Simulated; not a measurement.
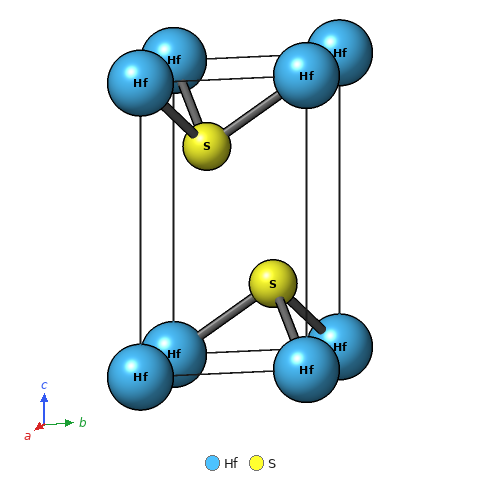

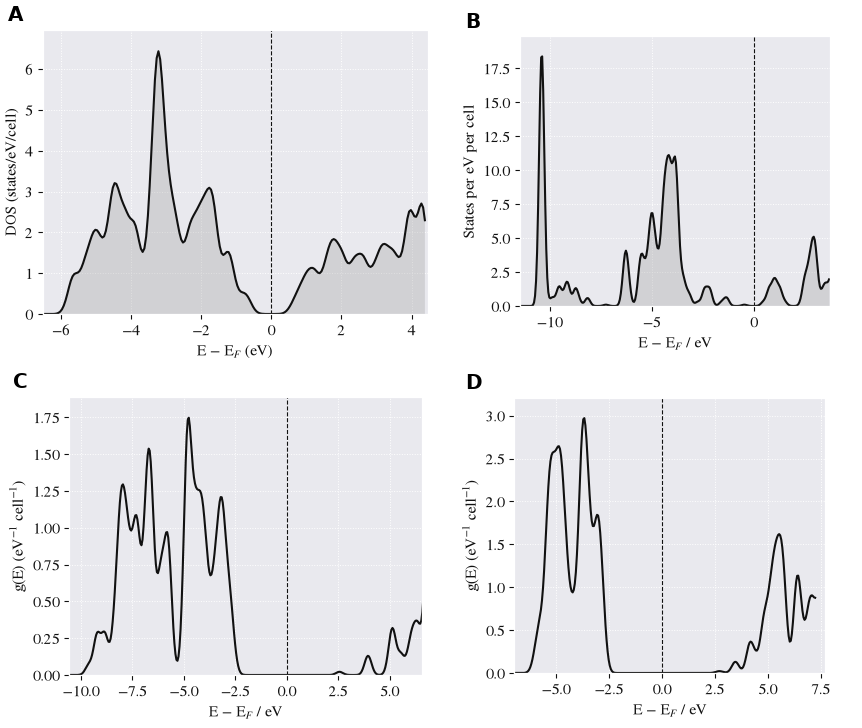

The first picture shows a structure, the second four computed total densities of states of different materials (energies from the Fermi level, put mid-gap where there is a gap; curves built from the levels of the k mesh are broadened by Gaussians of 0.3 to 0.4 eV). The structure was calculated with DFT, r2SCAN, plane waves, PAW, no spin polarisation.

Question: Which plot belongs to the structure shown?

Answer: A. The structure is HfS$_{2}$, space group P-3m1 (No. 164), 3 atoms in the cell, epitaxial (xy) strain −2.9%, and the calculation gives a gap of 1.0 eV. The others: B is CsSnBr$_{3}$, space group Pm-3m, 5 atoms in the cell, cubic perovskite type (HSE06, gap 0.9 eV); C is MgO, space group Pm-3m (No. 221), 2 atoms in the cell, CsCl type (dielectric-dependent PBE0 (fraction 1/eps_inf of PBE), gap 5.1 eV); D is NaCl, space group Pm-3m, 2 atoms in the cell, CsCl type (HSE06, gap 5.4 eV).

Timing: 4 timed runs behind this (inputs of 2 to 5 atoms) took 4.4 to 54 s of wall time each, on 2 to 4 threads of various AMD EPYC, Arm Neoverse and Intel Xeon processors. The hosts were shared, so the times are rough. The program was a development build.
